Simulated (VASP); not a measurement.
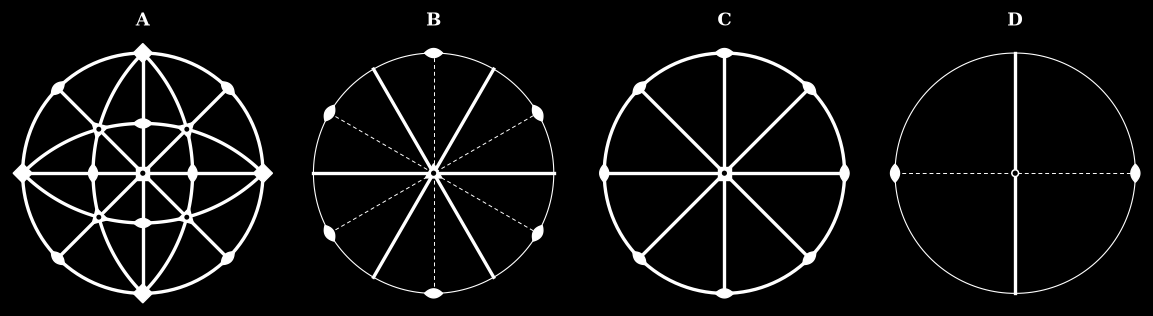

Stereographic projection: heavy lines are mirror planes (a heavy rim: a mirror in the plane of the page); lens, triangle, square and hexagon are 2-, 3-, 4- and 6-fold axes, a lens in an open square is −4, a triangle in an open hexagon −6; thin dashed diameters join the ends of axes that lie in the page; a small open circle marks inversion. Each shows the symmetry elements. The c axis points at the viewer. Computed from the symmetry of the structures below (computed or model cells, partly hypothetical).

Match each stereogram to its crystal.
1. CuO, No. 15, C2/c
2. Ta2N, P-3m1, No. 164
3. AlCu3, No. 225, Fm-3m
4. Cu, I4/mmm, No. 139

A is 3 (point group m-3m); B is 2 (point group -3m); C is 4 (point group 4/mmm); D is 1 (point group 2/m).

Time and hardware: 4 timed runs behind this took 9.7 to 54 s of wall time each, on one MPI rank of AMD EPYC 9R45 (Zen 5) or Intel Xeon 6975P-C (Granite Rapids). Launch command: `mpirun -np 1 vasp_std > vasp.out`. The hosts were shared, so the times are rough.
